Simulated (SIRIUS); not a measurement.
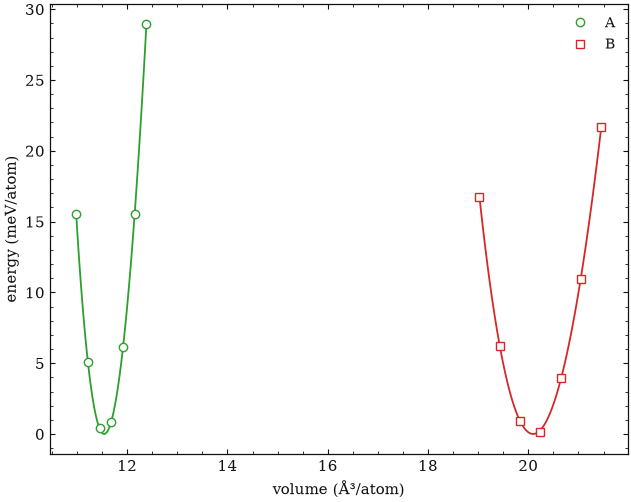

The figure compares two calculations of the energy against volume, each curve from its own zero. The first is for GaP, space group F-43m (No. 216).

The cell holds 2 atoms.

Method: all-electron LAPW DFT, no spin polarisation; energies at scaled volumes of the given cell, shape and fractions fixed, counted from the fit's minimum, third-order Birch-Murnaghan fit (SIRIUS 7.12.0). Level: PBEsol.

- k mesh: 8×8×8
- occupations: Fermi–Dirac
- smearing width: 0.05 eV
- potentials: all electron FP LAPW
- program settings: basis apw+lo standard, gk cutoff 3.84 1/bohr, pw cutoff 20 1/bohr

In the second, Ga is replaced by B on all its sites, which gives BP in the same structure. The second calculation uses k mesh 10×10×10.

### Which of A and B is the second calculation, and what did the change do?

A. The equilibrium volume falls from 20.09 to 11.54 Å³/atom (−43 %) and the bulk modulus rises from 85.2 to 169.4 GPa (+99 %).

V0 and the bulk modulus come from third-order Birch–Murnaghan fits.

Time and hardware: of two timed runs behind this (PBEsol equation of state; inputs of 2 atoms), the shorter took 3.5 min of wall time and the longer 9 min, on one thread of Intel Xeon 6975P-C (Granite Rapids) or Intel Xeon at 2.5 GHz (Skylake/Cascade Lake). The hosts were shared, so the times are rough.
